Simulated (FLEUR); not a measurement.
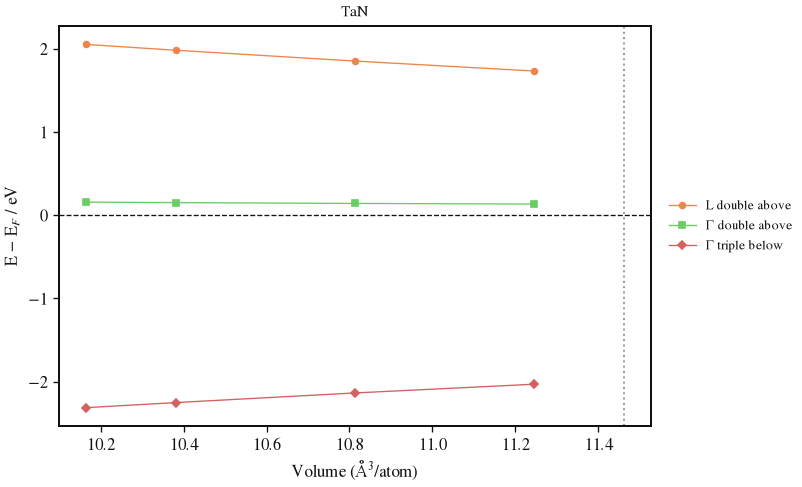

Levels at named k points against volume, from the Fermi level of each run. Each is named by its point, its degeneracy (spin aside) and its side of the Fermi level at the middle volume, where it is the nearest level on that side. One run is left out (dotted line).

System: rocksalt TaN, space group Fm-3m, 2 atoms in the primitive cell. The cell is scaled at fixed shape and fractional positions; at the middle volume, cubic a = 4.423 Å. FLEUR MaX-R8.1 (later development tree); r2SCAN, all-electron, no spin polarisation, no spin-orbit coupling, 10×10×10 k mesh, Fermi-Dirac smearing of 0.05 eV.

| volume | L double above (eV) | Γ double above (eV) | Γ triple below (eV) |
| --- | --- | --- | --- |
| 10.16 Å³/atom | 2.05 | 0.16 | −2.31 |
| 10.38 Å³/atom | 1.98 | 0.15 | −2.25 |
| 10.81 Å³/atom | 1.85 | 0.14 | −2.14 |
| 11.25 Å³/atom | 1.73 | 0.13 | −2.03 |

### Estimate the levels at 11.46 Å³/atom.

Fits against the logarithm of the volume give +1.67 eV for L double above, +0.13 eV for Γ double above and −1.98 eV for Γ triple below. The run gives +1.68, +0.13 and −1.98 eV; the largest miss is under 0.01 eV.

### Does any of these levels cross the Fermi level?

No: each stays on its side over the whole range; the nearest approach is 0.13 eV.

The meta-GGA is that of a development version, with a GGA for the radial functions and cores and without core tails. Spin-orbit coupling is left out, which matters for Ta. The usual form of TaN is the ε phase (P-62m). The Fermi level is that of this mesh and smearing.

Cost: 5 timed runs behind this (r2SCAN equation of state; inputs of 2 atoms) took 77 to 89 s of wall time each (median 83 s), on one thread of Arm Neoverse N1. Launch command: `inpgen -f crystal.txt -profile fastHighL; fleur_MPI`. The hosts were shared with other jobs.
